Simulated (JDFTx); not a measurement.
**Electronic-structure run, with input and output: Cl**

Cl (Cmce, 4 atoms in the cell), computed with Kohn-Sham DFT of a periodic cell, PBE, PseudoDojo-SR-PBE-0.5-standard, no spin polarisation (JDFTx 1.7.0 (patched build)).

The structure derives from an entry of the Crystallography Open Database.

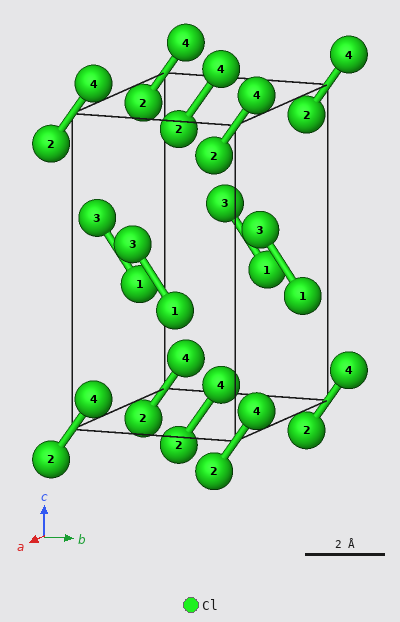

**Figure 1.** The structure as given in the input (ball-and-stick view of the cell 2 times as large as that of the calculation, set on its symmetry axes, seen slightly off an axis; atoms are numbered from 1 in the order of the input). Near neighbours in the crystal (not all of them lie inside the picture): Cl has 1 Cl at 2.02 Å.

**The input**
```
lattice \
    3.1450000000     3.1450000000     0.0000000000 \
   -2.2500000000     2.2500000000     0.0000000000 \
    0.0000000000     0.0000000000     8.2100000000
latt-scale 1.889726124626 1.889726124626 1.889726124626
coords-type Lattice
ion Cl     0.3700000000     0.6300000000     0.4000000000 1
ion Cl     0.1300000000     0.8700000000     0.9000000000 1
ion Cl     0.6300000000     0.3700000000     0.6000000000 1
ion Cl     0.8700000000     0.1300000000     0.1000000000 1

ion-species pseudo/Cl.upf
elec-cutoff 29 232
elec-ex-corr gga-PBE
elec-smearing Fermi 0.0018374661
elec-n-bands 21
electronic-minimize nIterations 30 energyDiffThreshold 1e-06
davidson-band-ratio 1.3
forces-output-coords Cartesian
include path.kpoints
symmetries none
fix-electron-density run.$VAR

dump-name bands.$VAR
dump End Ecomponents EigStats BandEigs Kpoints Forces
```

**File path.kpoints**
```
kpoint +0.0000000000 +0.0000000000 +0.0000000000 0.020000000000
kpoint +0.0629928184 -0.0629928184 +0.0000000000 0.020000000000
kpoint +0.1259856368 -0.1259856368 +0.0000000000 0.020000000000
kpoint +0.1889784552 -0.1889784552 +0.0000000000 0.020000000000
kpoint +0.2519712736 -0.2519712736 +0.0000000000 0.020000000000
kpoint +0.3149640920 -0.3149640920 +0.0000000000 0.020000000000
kpoint +0.3779569104 -0.3779569104 +0.0000000000 0.020000000000
kpoint +0.2519712736 -0.4186379403 +0.0000000000 0.020000000000
kpoint +0.1259856368 -0.4593189701 +0.0000000000 0.020000000000
kpoint +0.0000000000 -0.5000000000 +0.0000000000 0.020000000000
kpoint +0.0000000000 -0.5000000000 -0.2500000000 0.020000000000
kpoint +0.0000000000 -0.5000000000 -0.5000000000 0.020000000000
kpoint +0.1259856368 -0.4593189701 -0.5000000000 0.020000000000
kpoint +0.2519712736 -0.4186379403 -0.5000000000 0.020000000000
kpoint +0.3779569104 -0.3779569104 -0.5000000000 0.020000000000
kpoint +0.3239630661 -0.3239630661 -0.5000000000 0.020000000000
kpoint +0.2699692217 -0.2699692217 -0.5000000000 0.020000000000
kpoint +0.2159753774 -0.2159753774 -0.5000000000 0.020000000000
kpoint +0.1619815330 -0.1619815330 -0.5000000000 0.020000000000
kpoint +0.1079876887 -0.1079876887 -0.5000000000 0.020000000000
kpoint +0.0539938443 -0.0539938443 -0.5000000000 0.020000000000
kpoint +0.0000000000 +0.0000000000 -0.5000000000 0.020000000000
kpoint +0.0000000000 +0.0000000000 -0.2500000000 0.020000000000
kpoint +0.0000000000 +0.0000000000 +0.0000000000 0.020000000000
kpoint -0.0714285714 -0.0714285714 +0.0000000000 0.020000000000
kpoint -0.1428571429 -0.1428571429 +0.0000000000 0.020000000000
kpoint -0.2142857143 -0.2142857143 +0.0000000000 0.020000000000
kpoint -0.2857142857 -0.2857142857 +0.0000000000 0.020000000000
kpoint -0.3571428571 -0.3571428571 +0.0000000000 0.020000000000
kpoint -0.4285714286 -0.4285714286 +0.0000000000 0.020000000000
kpoint -0.5000000000 -0.5000000000 +0.0000000000 0.020000000000
kpoint -0.4389784552 -0.5610215448 +0.0000000000 0.020000000000
kpoint -0.3779569104 -0.6220430896 +0.0000000000 0.020000000000
kpoint -0.3779569104 -0.6220430896 -0.2500000000 0.020000000000
kpoint -0.3779569104 -0.6220430896 -0.5000000000 0.020000000000
kpoint -0.4389784552 -0.5610215448 -0.5000000000 0.020000000000
kpoint -0.5000000000 -0.5000000000 -0.5000000000 0.020000000000
kpoint -0.5000000000 -0.5000000000 -0.3333333333 0.020000000000
kpoint -0.5000000000 -0.5000000000 -0.1666666667 0.020000000000
kpoint -0.5000000000 -0.5000000000 +0.0000000000 0.020000000000
kpoint +0.0000000000 +0.0000000000 -0.5000000000 0.020000000000
kpoint -0.0555555556 -0.0555555556 -0.5000000000 0.020000000000
kpoint -0.1111111111 -0.1111111111 -0.5000000000 0.020000000000
kpoint -0.1666666667 -0.1666666667 -0.5000000000 0.020000000000
kpoint -0.2222222222 -0.2222222222 -0.5000000000 0.020000000000
kpoint -0.2777777778 -0.2777777778 -0.5000000000 0.020000000000
kpoint -0.3333333333 -0.3333333333 -0.5000000000 0.020000000000
kpoint -0.3888888889 -0.3888888889 -0.5000000000 0.020000000000
kpoint -0.4444444444 -0.4444444444 -0.5000000000 0.020000000000
kpoint -0.5000000000 -0.5000000000 -0.5000000000 0.020000000000
```

Hardware: 1 thread of Arm Neoverse V2, 24 GiB of memory available, shared host.

Launch command:
```bash
jdftx -c 1 -i bands.in -o bands.out
```

**What the program printed**
```
*************** JDFTx 1.7.0 (patched build) ***************

Input parsed successfully to the following command list (including defaults):
[... the input with its defaults ...]

---------- Initializing the Grid ----------
R =
[      5.94319      5.94319            0  ]
[     -4.25188      4.25188            0  ]
[            0            0      15.5147  ]
unit cell volume = 784.103
G =
[   0.528604  -0.738871          0  ]
[   0.528604   0.738871         -0  ]
[         -0          0   0.404984  ]
Minimum fftbox size, Smin = [  52  52  108  ]
Chosen fftbox size, S = [  54  54  108  ]

---------- Initializing tighter grid for wavefunction operations ----------
R =
[      5.94319      5.94319            0  ]
[     -4.25188      4.25188            0  ]
[            0            0      15.5147  ]
unit cell volume = 784.103
G =
[   0.528604  -0.738871          0  ]
[   0.528604   0.738871         -0  ]
[         -0          0   0.404984  ]
Minimum fftbox size, Smin = [  36  36  76  ]
Chosen fftbox size, S = [  36  36  80  ]

---------- Exchange Correlation functional ----------
Initalized PBE GGA exchange.
Initalized PBE GGA correlation.

---------- Setting up pseudopotentials ----------
Width of ionic core gaussian charges (only for fluid interactions / plotting) set to 0

Reading pseudopotential file 'pseudo/Cl.upf':
  'Cl' pseudopotential, 'PBE' functional
  Generated using ONCVPSP code by D. R. Hamann
  7 valence electrons, 2 orbitals, 6 projectors, 1001 radial grid points, with lMax = 2
    3S    l: 0   occupation:  2.0   eigenvalue: -0.760417
    3P    l: 1   occupation:  5.0   eigenvalue: -0.315867
  Core radius for overlap checks: 1.71 bohrs.

Initialized 1 species with 4 total atoms.

Folded 50 k-points by 1x1x1 to 50 k-points.

---------- Setting up k-points, bands, fillings ----------
No reducable k-points.
Computing the number of bands and number of electrons
Calculating initial fillings.
nElectrons:  28.000000   nBands: 21   nStates: 50

----- Setting up reduced wavefunction bases (one per k-point) -----
average nbasis = 5853.840 , ideal nbasis = 5848.762

---------- Setting up ewald sum ----------
Optimum gaussian width for ewald sums = 2.919831 bohr.
Real space sum over 1183 unit cells with max indices [  6  6  3  ]
Reciprocal space sum over 2541 terms with max indices [  5  5  10  ]

---------- Allocating electronic variables ----------
Reading n from file 'run.n' ... done
Initializing wave functions:  linear combination of atomic orbitals
Note: number of bands (21) exceeds available atomic orbitals (16)

----------- Band structure minimization -------------
Minimization will be done independently for each quantum number.

---- Minimization of quantum number:     0  [ +0.0000000 +0.0000000 +0.0000000 ]  0.040000000 ----
BandDavidson: Iter:   0  Eband: +0.037961155883288
BandDavidson: Iter:   1  Eband: -0.013186836530760  dEband: -5.114799e-02
BandDavidson: Iter:   2  Eband: -0.025627521367853  dEband: -1.244068e-02
BandDavidson: Iter:   3  Eband: -0.028429191762753  dEband: -2.801670e-03
[... 1007 lines of inner loops ...]
BandDavidson: Iter:  14  Eband: -0.029246242014516  dEband: -1.432070e-06
BandDavidson: Iter:  15  Eband: -0.029247107854581  dEband: -8.658401e-07
BandDavidson: Converged (dEband<1.000000e-06)
	FillingsUpdate:  mu: +0.062200123  nElectrons: 28.000000

Dumping 'bands.eigStats' ...
	eMin: -0.594355 at state 0 ( [ +0.000000 +0.000000 +0.000000 ] spin 0 )
	HOMO: +0.016268 at state 39 ( [ +0.500000 +0.500000 +0.000000 ] spin 0 )
	mu  : +0.062200
	LUMO: +0.106427 at state 1 ( [ +0.062993 -0.062993 +0.000000 ] spin 0 )
	eMax: +0.419326 at state 7 ( [ +0.251971 -0.418638 +0.000000 ] spin 0 )
	HOMO-LUMO gap: +0.090158
	Optical gap  : +0.092287 at state 1 ( [ +0.062993 -0.062993 +0.000000 ] spin 0 )
Done!
```

**Results in brief**

| quantity | value |
| --- | --- |
| outcome | converged |
| space group (tolerance 0.01 Å) | Cmce (64) |
| electrons treated | 28 |
| gap on the band path | 2.45 eV |
| wall time | 92 s |
| peak memory | 0.19 GiB |
